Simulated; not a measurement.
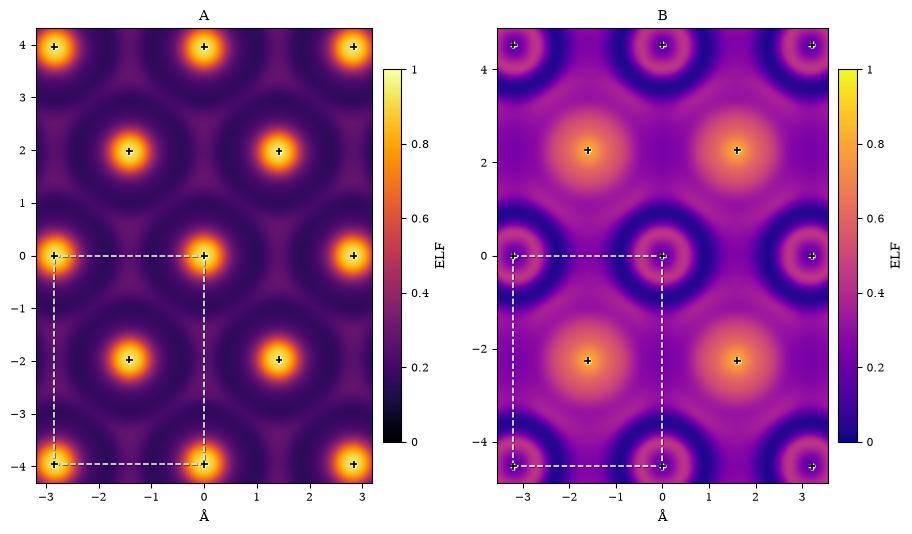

The electron localisation function of 2 systems, each on a plane through atoms (crosses mark nuclei in the plane).

The calculation used DFT r2SCAN, scalar-relativistic, plane waves, PAW.

System 1: MgAu, the (11̄0) plane of the conventional cell. Space group Pm-3m; changed on purpose from its base cell (volume × 0.94); computed pressure about 7 GPa in this cell; computed without spin polarisation.

```yaml
crystal:
  lattice:
    - [3.20476, 0.00000, 0.00000]
    - [0.00000, 3.20476, 0.00000]
    - [0.00000, 0.00000, 3.20476]
  atoms:
    - { symbol: Mg, position: [0.50000, 0.50000, 0.50000] }
    - { symbol: Au, position: [0.00000, 0.00000, 0.00000] }
```

System 2: Cu, the (011) plane of the conventional cell. Space group I4/mmm; a structure from a database of computed crystals, not necessarily the ambient phase; changed on purpose from its base cell (strain -0.015 along x and y, +0.000 along z, atoms carried along); computed pressure about 6 GPa in this cell; computed without spin polarisation.

```yaml
crystal:
  lattice:
    - [2.84230, 0.00000, 0.00000]
    - [0.00000, 2.84230, 0.00000]
    - [0.00000, 0.00000, 2.75216]
  atoms:
    - { symbol: Cu, position: [0.00000, 0.00000, 0.00000] }
    - { symbol: Cu, position: [0.50000, 0.50000, 0.50000] }
```

Question: Match each panel to its system.

Answer: Panel A is system 2, Cu: the plane holds Cu. Cu–Cu (2.44 Å): the ELF is about 0.20 at the midpoint; no localised pair shows between them. Panel B is system 1, MgAu: the plane holds Mg and Au. Mg–Au (2.78 Å): the ELF is about 0.35 at the midpoint.

Of two timed runs behind this (r2SCAN single point), the shorter took 11 s of wall time and the longer 26 s, on one thread of Arm Neoverse V1. Launch command: `dft run input.yaml --threads 1 --pin off --max-ram 2560MiB --backend cpu --events-out ev --progress --plain --runs-dir out`. The hosts were shared, so the times are rough. The program was a development build.
